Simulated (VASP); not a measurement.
SiO₂ (space group P3_221, No. 154). Coordinates: a cell listed in the Materials Project, as set up for an electronic-structure calculation.

```xyz
9
Lattice="4.9166 0.0000 0.0000 -2.4583 4.2579 0.0000 0.0000 0.0000 5.4316" Properties=species:S:1:pos:R:3 pbc="T T T"
Si    2.3049    0.0000    3.6211
Si    1.3058    2.2618    0.0000
Si   -1.1524    1.9961    1.8105
O     3.2409    0.6154    2.4561
O     2.7632    2.4989    0.6455
O     1.3708    1.1435    4.2666
O     0.3049    1.7589    1.1650
O     0.7826    3.6424    4.7861
O    -1.0875    3.1144    2.9756
```

Describe how the polyhedra about Si are linked (bonds: O–Si below 1.8 Å).

Si: SiO4 tetrahedron, sharing corners with four neighbours.

They form a three-dimensional framework of corner-sharing tetrahedra.

Qⁿ labels: Si Q⁴.

Centre to centre across a shared corner: 3.06 Å.

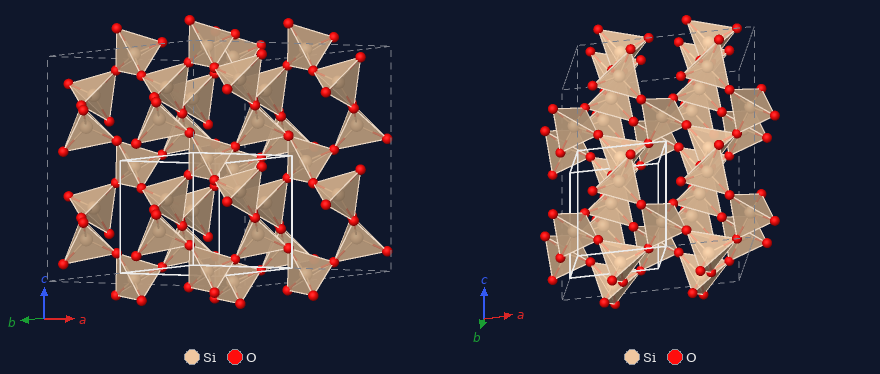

Polyhedra are drawn about Si (bonds: O–Si below 1.8 Å); other atoms are plain spheres. Two views of the same piece.

Cost: the PBE single point behind this (9 atoms in its input) took 3.1 min (wall time) on one MPI rank of Intel Xeon Platinum 8375C (Ice Lake). Command: `mpirun -np 1 vasp_std > vasp.out`. The host was shared with other jobs, which can slow a run.
